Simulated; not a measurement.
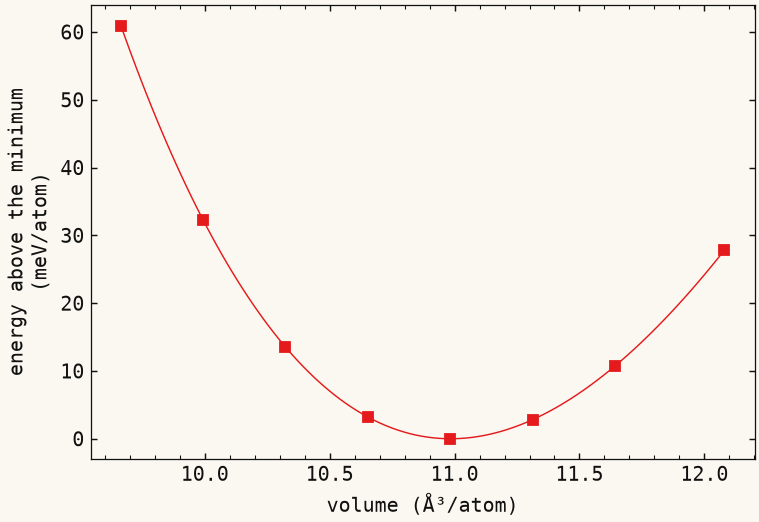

Plotted: energy above the minimum against volume.

Method: third-order Birch-Murnaghan fit to density functional energies at scaled volumes of the given relaxed cell, shape and atoms relaxed at each volume (as far as symmetry leaves them free); energies count from the fitted minimum; plane waves with PAW datasets, Γ-centred k mesh. Level: PBEsol, no spin polarisation.

For which of these solids was it computed?
A. NbCo₂, Fd-3m (No. 227)
B. CoSi, P2_13 (No. 198)
C. MgF₂, P4_2/mnm (No. 136)
D. CaNi₂, Fd-3m (No. 227)

C, MgF₂: energy above the minimum from 0.0 meV/atom to 60.9 meV/atom, V0 10.98 Å³/atom, B0 97.2 GPa. The others give: CoSi, energy above the minimum from 0.0 meV/atom to 31.9 meV/atom, V0 10.54 Å³/atom, B0 241 GPa; CaNi₂, energy above the minimum from 0.0 meV/atom to 87.3 meV/atom, V0 14.7 Å³/atom, B0 105 GPa; NbCo₂, energy above the minimum from 0.0 meV/atom to 39.4 meV/atom, V0 12.22 Å³/atom, B0 260 GPa.

For CaNi₂, limits of the calculation: no spin polarisation, a magnetic state may lie lower.

For CoSi, limits of the calculation: no spin polarisation, a magnetic state may lie lower.

For NbCo₂, limits of the calculation: no spin polarisation, a magnetic state may lie lower.

Run times: 26 of the runs behind this (inputs of 6 to 8 atoms) needed 5.6 to 46 s of wall time each (median 12 s), on 1 to 2 threads of various Arm Neoverse and Intel Xeon processors. The hosts were shared, and the program was a development build.
